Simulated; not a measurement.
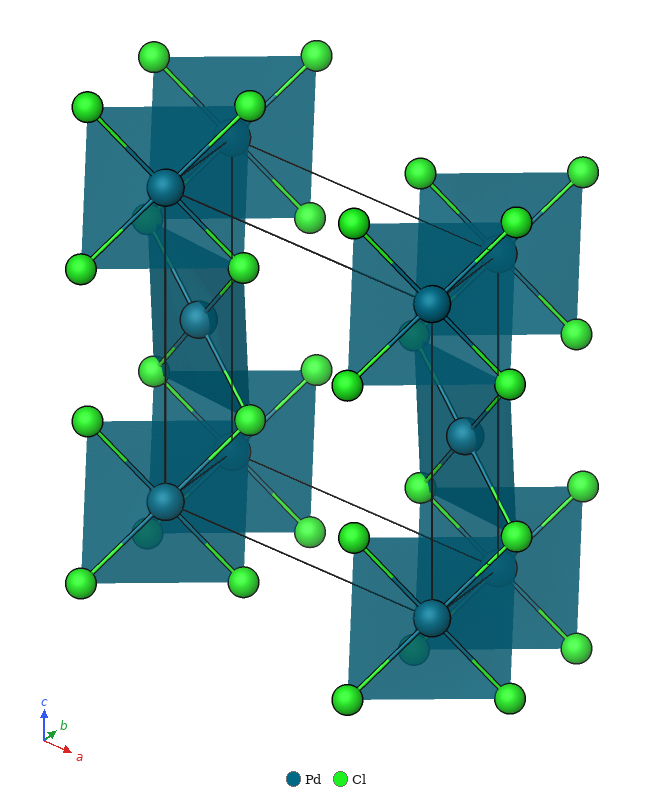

Polyhedral drawing of the structure, looking slightly off an axis. Thin lines show the conventional unit cell, with boundary atoms drawn in all their periodic places. Some neighbours outside the box are added.

PdCl$_{2}$, space group P2_1/c (No. 14), a = 5.803 Å, b = 4.037 Å, c = 6.340 Å, α = 90.00°, β = 108.93°, γ = 90.00°. The structure comes from a structure listed in the Materials Project. The cell was then strained or its atoms displaced on purpose. It was run through an electronic-structure code as a DFT input.

This one geometry was computed with an electronic-structure code (DFT, plane waves, PAW) at three levels of theory: r2SCAN, HSE06 and PBE.

Q: Which level gives the highest pressure at this volume, and what does that say about its equilibrium volume?

A: Highest: PBE (1.9 GPa), which points to the largest equilibrium volume. Lowest, with the smallest volume: r2SCAN (0.3 GPa) and HSE06 (0.3 GPa). Levels within 0.5 GPa of each other can't be told apart.

Q: How does the band gap change with the level of theory?

A: PBE: a gap of 0.61 eV, indirect; r2SCAN: a gap of 0.87 eV, indirect; HSE06: a gap of 2.20 eV, indirect.

Q: Collect the results in a table.

A:
| level | cutoff (eV) | k-mesh of the run's cell | gap (eV) | pressure (GPa) |
| --- | --- | --- | --- | --- |
| r2SCAN | 500 | 6×6×4 | 0.87 | 0.3 |
| HSE06 | 420 | 4×4×2 | 2.20 | 0.3 |
| PBE | 420 | 6×6×4 | 0.61 | 1.9 |

Gaps are taken on the k-mesh, the band path or extra points of each run.

Wall time of the runs with 6 atoms in the input: PBE single point, 8.3 s; r2SCAN single point, 19 s; HSE06 single point, 2.5 min. They ran on 4 threads of Arm Neoverse V1. Launch command: `dft run input.yaml --threads 4 --pin off --max-ram 4608MiB --backend cpu --events-out ev --progress --plain --runs-dir out`. This isn't a like-for-like benchmark. The hosts were shared, so the times are rough. The program was a development build.
